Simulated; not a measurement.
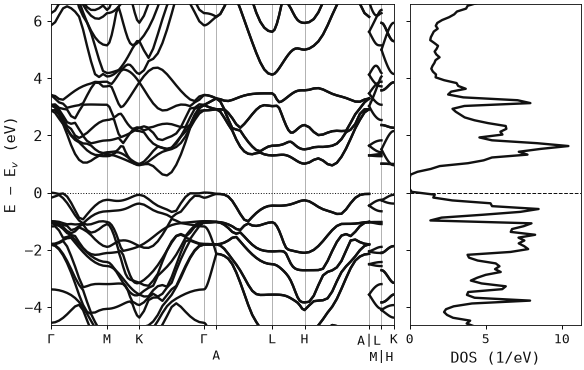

Band structure and density of states. Energies are counted from the top of the valence band.

Which of these calculations gave it?
A. TaN, space group Fm-3m (No. 225), 2 atoms in the cell; PBEsol
B. Ba2CuTeO6, space group I4/m (No. 87), 10 atoms in the cell; PBEsol
C. Te2Mo, space group P6_3/mmc (No. 194), 6 atoms in the cell; PBE+D3(BJ)

C. The material is gapped. The gap along this path is 0.60 eV and indirect, from the valence-band top at Γ to the conduction-band bottom between K and Γ; the smallest direct gap is 1.03 eV, at K. The top valence level at Γ is a single band, not degenerate (spin aside). The next level lies only 0.18 eV lower. The top valence band spans 1.0 eV and the lowest conduction band 2.3 eV. A hexagonal (primitive) lattice: the path Γ–M–K–Γ–A–L–H–A|L–M|H–K runs through the special points of its Brillouin zone.

Computed with an electronic-structure code: DFT PBE+D3(BJ), scalar-relativistic, plane waves, PAW, no spin polarisation, 12×12×2 k mesh, 420 eV cutoff.

Spin-orbit coupling is left out, which matters for Te.

Time and hardware: 3 timed runs behind this (inputs of 2 to 10 atoms) needed 22 s to 3.3 min of wall time each, on 1 to 2 threads of various Arm Neoverse and Intel Xeon processors. The hosts were shared with other jobs. The program was a development build.
